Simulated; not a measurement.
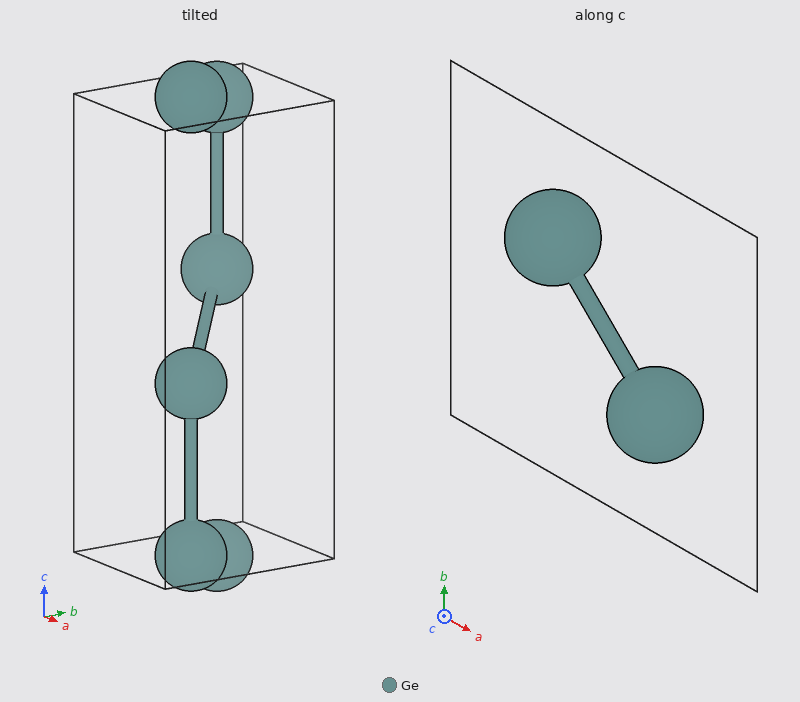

We look at a ball-and-stick model of the crystal slightly off an axis and along the c axis. Lines trace the edges of the conventional unit cell.

Bonding distances used: Ge–Ge up to 2.67 Å (cut-off distances).

Question: How many atoms count towards one cell?

Answer: 4 (germanium), counting shared atoms by their share.

Question: To which lattice type does it belong?

Answer: Primitive hexagonal lattice; the crystal system is trigonal.

Question: What is the Hermann-Mauguin symbol of the space group?

Answer: P-3m1 (No. 164), with Ge on 2d and Ge on 2d.

Question: What is the topology of the bonding, in broad terms?

Answer: The bonds build a three-dimensional framework.

It goes back to a structure listed in the Materials Project. The cell was then strained or its atoms displaced on purpose. It was run through an electronic-structure code as a DFT input.

At this level of theory the cell isn't at rest (compressed, at 10 GPa and force components up to 2.1 eV/Å), so its distances can differ from those at equilibrium, the more so the softer the solid.

Run time: the PBE single point behind this (4 atoms in its input) took 7.7 s (wall time) on one thread (processor not recorded). Launch command: `dft run input.yaml --threads 1 --pin off --max-ram 1331MiB --backend cpu --events-out ev --progress --plain --runs-dir out`. The program was a development build.
